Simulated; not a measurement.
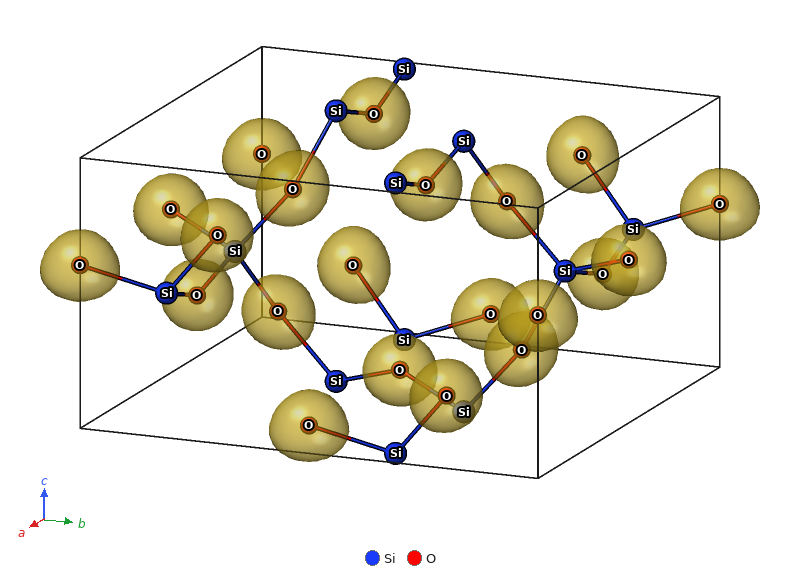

*SiO$_{2}$. Isosurface of the valence pseudo-density at 1.5 e/Å³ (yellow), seen slightly off an axis. Sticks mark near contacts.*

Space group Ama2; a cell that goes back to a database of computed crystals (as listed there, or changed since), not necessarily the ambient phase; not relaxed (largest force 0.3 eV/Å); computed pressure about −4 GPa in this cell.

These are results of Kohn-Sham DFT of a periodic cell, PBE, built-in PAW, not measurements.

The density is the valence pseudo-density of a PAW calculation; it isn't the true density close to the nuclei.

Question: How is the density connected at this value?

Answer: At this value the density breaks into separate islands; it holds about 50 % of the electrons treated as valence. It bridges none of the near contacts. It is pinched off along the shortest Si–O (1.64 Å) contacts. On the grid the lowest density along these lines, outside the cores, is 1 e/Å³ (Si–O, 1.64 Å).

Question: Metal or insulator at this level of theory?

Answer: It is gapped, with a Kohn–Sham gap of 5.5 eV at the computed k-points (the band edges may lie off the mesh, which would make the gap smaller).

Timing: the PBE single point behind this (12 atoms in its input) took 9.5 s of wall time on 4 threads of Arm Neoverse V2, with a peak memory of 0.6 GiB. The command was `dft run input.yaml --threads 4 --pin off --max-ram 11264MiB --backend cpu --events-out ev --progress --plain --runs-dir out`. The host was shared with other jobs. The program was a development build.
